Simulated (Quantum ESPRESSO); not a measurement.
## A series of single points on ZnS

System: ZnS (4 atoms in the cell).
Method: Kohn-Sham DFT of a periodic cell, r2SCAN, SG15 PBE 1.2, no spin polarisation (Quantum ESPRESSO 7.5).

The 7 runs differ only in the geometry, by an even scaling of the cell at fixed fractional positions. The structure derives from an entry of the Crystallography Open Database.

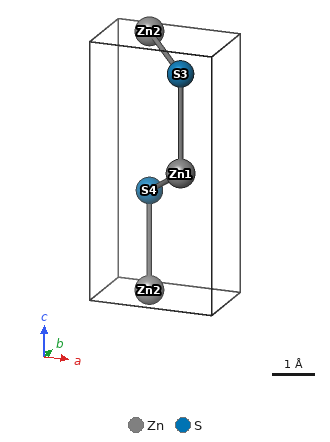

Figure 1. The structure of run 4 (ball-and-stick view of the cell of the calculation, seen slightly off an axis; atoms are numbered from 1 in the order of the input). An atom can appear more than once, as a periodic image.

### Input of run 4
```
&CONTROL
  calculation = 'scf'
  prefix = 'pwscf'
  outdir = './tmp'
  pseudo_dir = './pseudo'
  tstress = .true.
  disk_io = 'nowf'
/
&SYSTEM
  ibrav = 0
  nat = 4
  ntyp = 2
  ecutwfc = 70
  nbnd = 36
  input_dft = 'r2scan'
  occupations = 'smearing'
  smearing = 'fd'
  degauss = 0.00367493
  nosym = .true.
  nr1 = 48
  nr2 = 48
  nr3 = 72
/
&ELECTRONS
  conv_thr = 1d-08
  electron_maxstep = 120
  mixing_beta = 0.5
/
ATOMIC_SPECIES
Zn    65.3800 Zn_ONCV_PBE-1.2.upf
S     32.0600 S_ONCV_PBE-1.2.upf
CELL_PARAMETERS angstrom
   3.8110000000    0.0000000000    0.0000000000
  -1.9055000000    3.3004228138    0.0000000000
   0.0000000000    0.0000000000    6.2340000000
ATOMIC_POSITIONS crystal
Zn     0.6666666667    0.3333333333    0.5000000000
Zn     0.3333333333    0.6666666667    0.0000000000
S      0.6666666667    0.3333333333    0.8850000000
S      0.3333333333    0.6666666667    0.3850000000
K_POINTS automatic
4 4 3 0 0 0
```

Command:
```bash
OMP_NUM_THREADS=1 mpirun -n 4 pw.x -nk 2 -in pw.in > pw.out
```

Run 5 differs from it as follows:
```diff
-   3.8110000000    0.0000000000    0.0000000000
-  -1.9055000000    3.3004228138    0.0000000000
-   0.0000000000    0.0000000000    6.2340000000
+   3.8362391461    0.0000000000    0.0000000000
+  -1.9181195731    3.3222805555    0.0000000000
+   0.0000000000    0.0000000000    6.2752859714
```

### Results, with one run withheld

```tsv
run	volume per atom (Å³)	free energy per atom, from the lowest run given (meV)	pressure (GPa)	gap on the mesh (eV)
1	18.427	27.43	6.65	3.06
2	18.819	13.56	4.54	2.96
3	19.211	4.57	2.64	2.86
4	19.603	0.00	0.94	2.76
5	19.995	?	?	?
6	20.387	2.38	−1.98	2.57
7	20.779	8.58	−3.22	2.48
```

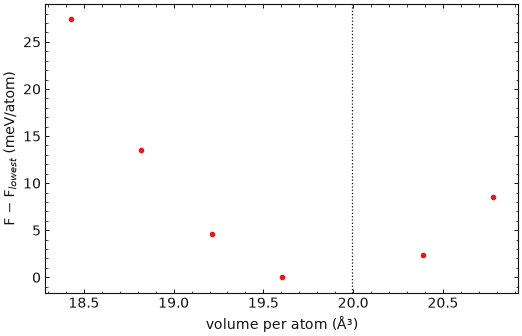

Figure 2. Free energy per atom of the runs given; the dotted line marks run 5.

Fit the runs given and predict run 5.

A cubic polynomial in V^(−2/3) (the Birch–Murnaghan form), fitted to the 6 runs given, misses them by at most 0.01 meV per atom. With x = V^(−2/3) − 0.13799 Å⁻², it reads F = 0.72262 + 1885.1 x + 5.7821e+05 x² + 5.5109e+05 x³ (meV per atom). At run 5 it gives −0.60 meV per atom, and the run itself gives −0.59. The slope of the fit gives a pressure −dF/dV of −0.51 GPa there, and the run prints −0.60 GPa. The two needn't agree exactly: the fit is approximate, and the printed stress carries an error of its own. The fit has its minimum at 19.860 Å³ per atom, where V d²F/dV² gives 76.7 GPa. Cell shape and fractional positions are held, so this is the stiffness under even scaling; the relaxed bulk modulus wasn't computed. The gap on the mesh goes, without turning, from 3.06 eV in run 1 to 2.48 eV in run 7; run 5 has 2.66 eV. These are gaps of this functional on this mesh, which can miss the band edges; they aren't the measured gap.

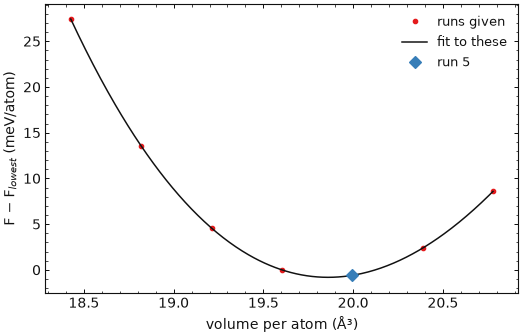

Figure 3. The fit and the withheld run.

### Some lines of the output (run 5)
```
[...]
     total energy              =    -842.01599181 Ry
     total energy              =    -842.01928747 Ry
     total energy              =    -842.01965883 Ry
     total energy              =    -842.01965202 Ry
     total energy              =    -842.01966087 Ry
     total energy              =    -842.01966201 Ry
     total energy              =    -842.01966225 Ry
     total energy              =    -842.01966226 Ry
     total energy              =    -842.01966227 Ry
     the Fermi energy is     8.1905 ev
!    total energy              =    -842.01966227 Ry
     The total energy is F=E-TS. E is the sum of the following terms:
     Computing stress (Cartesian axis) and pressure
          total   stress  (Ry/bohr**3)                   (kbar)     P=       -5.97
```

Notes: Further notes kept with the run: potentials made for another functional. Points of doubt noted for this run: coarse mesh; potentials made for another functional.

Time and hardware: 7 timed runs behind this (r2SCAN single point; inputs of 4 atoms) took 60 to 87 s of wall time each (median 68 s), on 4 MPI ranks of Intel Xeon 6975P-C (Granite Rapids). The hosts were shared with other jobs.
